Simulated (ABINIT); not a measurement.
**Phonons q calculation, with input and output: SnSb (part 3 of 3)**

SnSb (Fm-3m, 2 atoms in the cell); Kohn-Sham DFT of a periodic cell, PBEsol, JTH PAW PBE v2.0 sp, no spin polarisation (ABINIT 10.8.3); cutoff 435.38 eV, 4×4×4 k-mesh, fermi-dirac of 0.05 eV. The structure derives from an entry of the Crystallography Open Database.

Geometry of the input (Å; fractional positions):
```
0.0000  3.0650  3.0650
3.0650  0.0000  3.0650
3.0650  3.0650  0.0000
Sb 0.5000  0.5000  0.5000
Sn 0.0000  0.0000  0.0000
```

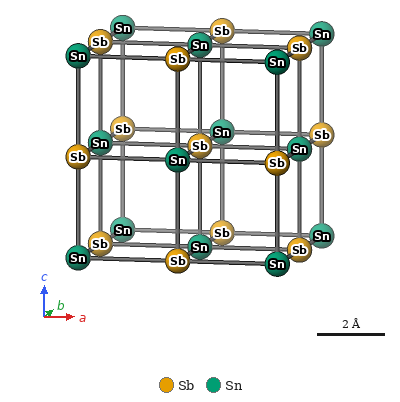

Figure 1. The input geometry (ball-and-stick view of the cell 4 times as large as that of the calculation, set on its symmetry axes, seen slightly off an axis).

The program's output, continued:
```
 2DEtotal=    0.1060731946E+01 Ha. Also 2DEtotal=    0.288639866844E+02 eV
    (2DErelax=   -4.6933407837E+01 Ha. 2DEnonrelax=    4.7994139783E+01 Ha)
    (  non-var. 2DEtotal :    1.0607387675E+00 Ha)

--------------------------------------------------------------------------------
 Perturbation wavevector (in red.coord.)   0.500000  0.250000  0.750000
 Perturbation : displacement of atom   2   along direction   2
 The set of symmetries contains only one element for this perturbation.
 symkpt : not enough symmetry to change the number of k points.

--------------------------------------------------------------------------------

--------------------------------------------------------------------------------

 dfpt_looppert : total number of electrons, from k and k+q
  fully or partially occupied states are    9.000000E+00 and    9.000000E+00.
 Initialisation of the first-order wave-functions :
  ireadwf=   0

--- !BeginCycle
iteration_state: {dtset: 3, }
solver: {iscf: 7, nstep: 80, nline: 4, wfoptalg: 10, }
tolerances: {tolvrs: 1.00E-08, }
...

     iter   2DEtotal(Ha)        deltaE(Ha) residm    vres2
-ETOT  1   86.964429460936      4.293E+01 8.467E+01 8.382E+05
 ETOT  2   8.6571892659674     -7.831E+01 3.200E+00 6.935E+04
 ETOT  3   2.6137560676544     -6.043E+00 1.500E+00 8.503E+03
 ETOT  4   1.8685551792196     -7.452E-01 1.984E+00 2.092E+02
 ETOT  5   1.8475477488993     -2.101E-02 1.244E+00 5.007E+00
 ETOT  6   1.8471638411161     -3.839E-04 1.113E+00 7.567E-01
 ETOT  7   1.8470782710292     -8.557E-05 6.426E-01 1.053E-01
 ETOT  8   1.8470661551870     -1.212E-05 6.442E-01 1.526E-03
 ETOT  9   1.8470659292514     -2.259E-07 3.815E-01 2.695E-05
 ETOT 10   1.8470659269712     -2.280E-09 4.002E-01 3.396E-06
 ETOT 11   1.8470659265420     -4.292E-10 2.383E-01 4.068E-08
 ETOT 12   1.8470659265441      2.167E-12 2.527E-01 5.945E-09

 At SCF step   12       vres2   =  5.94E-09 < tolvrs=  1.00E-08 =>converged.
================================================================================

 ----iterations are completed or convergence reached----

 Mean square residual over all n,k,spin=   20.545E-05; max=  25.273E-02

 2DEtotal=    0.1847065927E+01 Ha. Also 2DEtotal=    0.502612243490E+02 eV
    (2DErelax=   -4.2188403264E+01 Ha. 2DEnonrelax=    4.4035469191E+01 Ha)
    (  non-var. 2DEtotal :    1.8470747762E+00 Ha)

================================================================================

 ---- first-order wavefunction calculations are completed ----

 ==> Compute Derivative Database <==

  Dynamical matrix, in cartesian coordinates,
   if specified in the inputs, asr has been imposed
     j1       j2             matrix element
  dir pert dir pert     real part    imaginary part

   1    1   1    1         0.0330357405        -0.0000000000

   2    1   2    1         0.0220332533         0.0000000006
   2    1   2    2         0.0000000159        -0.0139411730

   3    1   3    1         0.0220332533         0.0000000006
   3    1   3    2        -0.0000000159         0.0139411730

   1    2   1    2         0.0392490936        -0.0000000000

   2    2   2    1         0.0000000075         0.0139411811
   2    2   2    2         0.0158095617        -0.0000000009

   3    2   3    1        -0.0000000075        -0.0139411811
   3    2   3    2         0.0158095617        -0.0000000009

  Phonon wavevector (reduced coordinates) :  0.50000  0.25000  0.75000
 Phonon energies in Hartree :
   1.456567E-04  1.456567E-04  3.858088E-04  3.887386E-04  3.887386E-04
   4.258838E-04
 Phonon frequencies in cm-1    :
   3.196795E+01  3.196795E+01  8.467525E+01  8.531825E+01  8.531825E+01
   9.347069E+01

== END DATASET(S) ==============================================================
================================================================================

 -outvars: echo values of variables after computation  --------
            acell      1.0000000000E+00  1.0000000000E+00  1.0000000000E+00 Bohr
           etotal1    -9.2940518453E+00
           etotal2     3.2509075503E+00
           etotal3     1.8470659265E+00
            fcart1    -0.0000000000E+00 -0.0000000000E+00 -0.0000000000E+00
                      -0.0000000000E+00 -0.0000000000E+00 -0.0000000000E+00
            fcart2     0.0000000000E+00  0.0000000000E+00  0.0000000000E+00
                       0.0000000000E+00  0.0000000000E+00  0.0000000000E+00
            fcart3     0.0000000000E+00  0.0000000000E+00  0.0000000000E+00
                       0.0000000000E+00  0.0000000000E+00  0.0000000000E+00
            rprim      0.0000000000E+00  5.7920105720E+00  5.7920105720E+00
                       5.7920105720E+00  0.0000000000E+00  5.7920105720E+00
                       5.7920105720E+00  5.7920105720E+00  0.0000000000E+00
           strten1     1.8767652233E-05  1.8767652233E-05  1.8767652233E-05
                       0.0000000000E+00  0.0000000000E+00  0.0000000000E+00
           strten2     0.0000000000E+00  0.0000000000E+00  0.0000000000E+00
                       0.0000000000E+00  0.0000000000E+00  0.0000000000E+00
           strten3     0.0000000000E+00  0.0000000000E+00  0.0000000000E+00
                       0.0000000000E+00  0.0000000000E+00  0.0000000000E+00
           xangst      3.0649999979E+00  3.0649999979E+00  3.0649999979E+00
                       0.0000000000E+00  0.0000000000E+00  0.0000000000E+00
             xred      5.0000000000E-01  5.0000000000E-01  5.0000000000E-01
                       0.0000000000E+00  0.0000000000E+00  0.0000000000E+00
 Calculation completed.
```

The ABINIT run behind this took 13 min of wall time on one thread of Arm Neoverse V2. Launch command: `abinit run.abi > log 2>&1`. The host was shared, so the time is rough.
